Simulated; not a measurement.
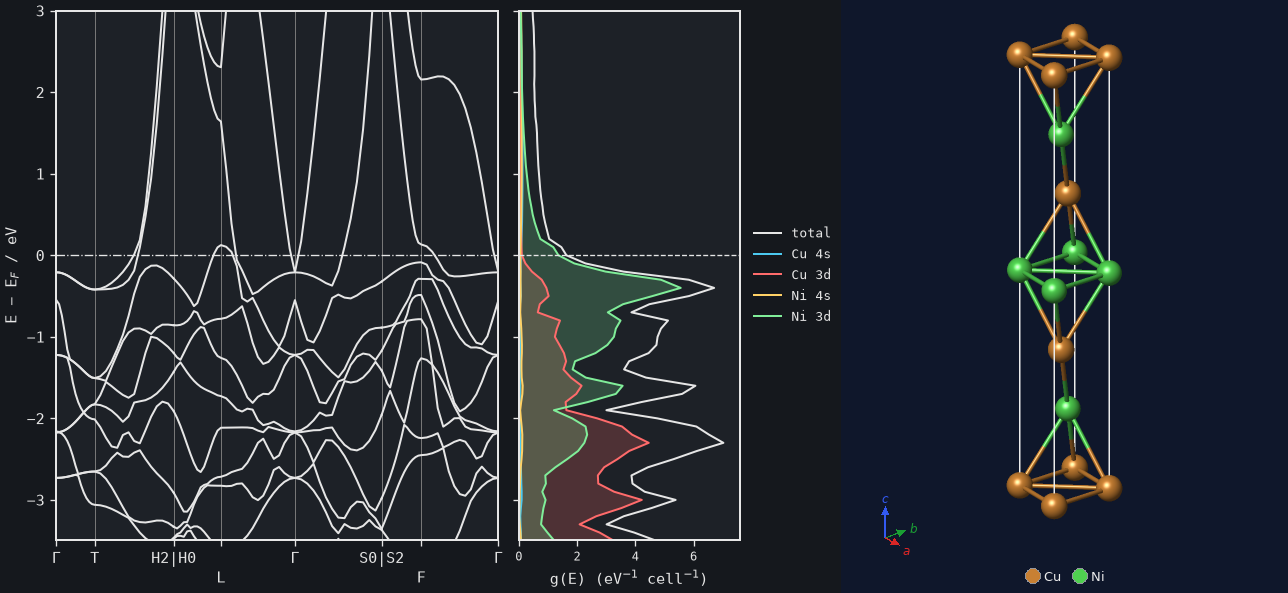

Write a caption that states what the plot shows.

Band structure and density of states of CuNi, space group R-3m (No. 166), 2 atoms in the cell, beside the structure. DFT PBE, scalar-relativistic, plane waves, PAW, no spin polarisation, 21×21×21 k mesh, 420 eV cutoff, Gaussian smearing of 0.1 eV. Energies are counted from the Fermi level. The partial curves are projected on Löwdin-orthogonalised atomic shells.

A metal: 3 bands cross the Fermi level along this path. The density of states at the Fermi level isn't well fixed here: it changes fast, and within 0.3 eV it runs from 0.97 to 5.8 per eV and cell.

The run has no spin polarisation, so a magnetic state may lie lower.

The PBE single point behind this (2 atoms in its input) took 2 min on one thread of Arm Neoverse V1. The host was shared with other jobs. The program was a development build.
